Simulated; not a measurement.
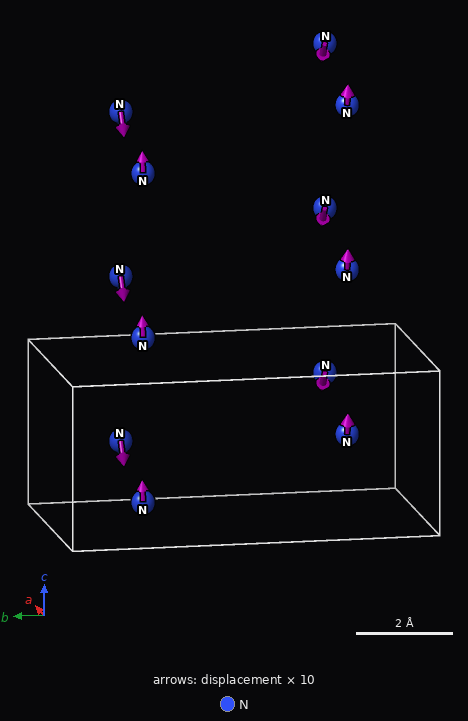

A symmetric starting cell of N. The purple arrows show how the atoms are displaced (without the part that the change of the cell carries along), magnified 10 times. Besides, the cell is strained by −1.3 % along c, −4.0 % along a, −4.7 % along b (volume −9.7 %). Style: ball-and-stick. Shown: the cell of the calculation, repeated 1 × 1 × 3 with one cell outlined, from a free direction.

The calculation used DFT PBE, scalar-relativistic, plane waves, PAW. (plane-wave cutoff 420 eV; k-point mesh 10 × 6 × 12; occupations gaussian; smearing width 0.1 eV; no spin polarisation)

### Describe the displacements and the computed response.

Atoms are displaced by 0.06 Å relative to the cell. No relaxation follows. The starting cell wasn't computed here and needn't be at equilibrium, so the pressure needn't be due to the change alone. The pressure is −12.7 GPa (not all of it need come from the change, since the unchanged cell can be under pressure at this level too). The principal stresses (compression positive) are −0.9 GPa along b, −5.5 GPa along c, −31.8 GPa along a. The largest forces, 1.6 eV/Å, act on 4 N atoms of the calculation's cell. The forces point along the displacements, not back (cosine 0.90). The space group (tolerance 0.01 Å) goes from Pnma (No. 62) to Pmn2_1 (No. 31).

The PBE single point behind this (4 atoms in its input) took 51 s of wall time on one thread (processor not recorded). The command was `dft run input.yaml --threads 1 --pin off --max-ram 1331MiB --backend cpu --events-out ev --progress --plain --runs-dir out`. The program was a development build.
